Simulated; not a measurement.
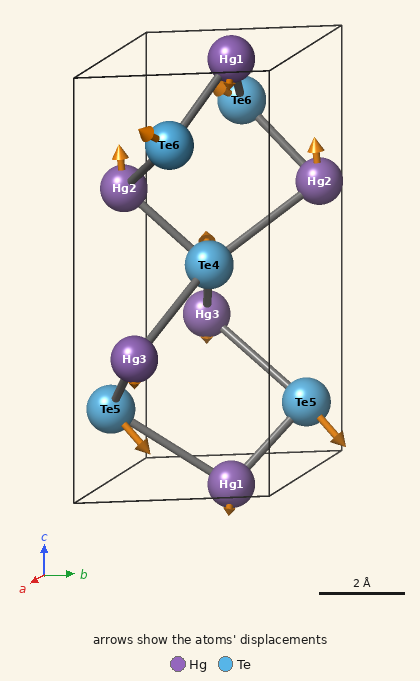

One vibrational mode of crystalline HgTe at the zone centre. Displacements are drawn as orange arrows; their common scale and sign are arbitrary. The picture is a ball-and-stick view of the cell of the calculation, seen slightly off an axis.

The calculation used DFT r2SCAN, scalar-relativistic, plane waves, PAW.

Input file:
```yaml
crystal:
  lattice:
    - [4.6754953177, 0.0, 0.0]
    - [-2.3377476588, 4.0490977204, 0.0]
    - [0.0, 0.0, 10.3823415939]
  atoms:
    - { symbol: Hg, position: [0.6907651438, 0.6907651438, 0.0] }
    - { symbol: Hg, position: [0.3092348562, 0.0, 0.6666666667] }
    - { symbol: Hg, position: [0.0, 0.3092348562, 0.3333333333] }
    - { symbol: Te, position: [0.5113084227, 0.5113084227, 0.5] }
    - { symbol: Te, position: [0.4886915773, 0.0, 0.1666666667] }
    - { symbol: Te, position: [0.0, 0.4886915773, 0.8333333333] }
basis:
  ecutwfc: 500
kpoints:
  mp_grid: { grid: [6, 6, 4] }
hamiltonian:
  xc: r2scan
scf:
  occupations: { method: gaussian, width: 0.05 }
output:
  eigenvalues: true
phonons:
  method: fd
  supercell: [1, 1, 1]
  amplitude: 0.02
  eigenvectors: true
  dielectric: false
```

Run as
```bash
dft run input.yaml --threads 2 --pin off --max-ram 5120MiB --backend cpu --events-out ev --progress --plain --runs-dir out
```

Frequencies are those without the non-analytic (LO–TO) term.

Question: Describe the mode and give its frequency.

Answer: This is the E mode (doubly degenerate; one member of the set is drawn) at 1.80 THz, optical level 6 of 10, counted from below, infrared- and Raman-active by symmetry. The kinetic energy is shared as Te 67 %, Hg 33 %.

The r2SCAN phonon run behind this took 9.2 min (wall time) on 2 threads of Arm Neoverse V1, with a peak memory of 1.8 GiB. The host was shared with other jobs. The program was a development build.
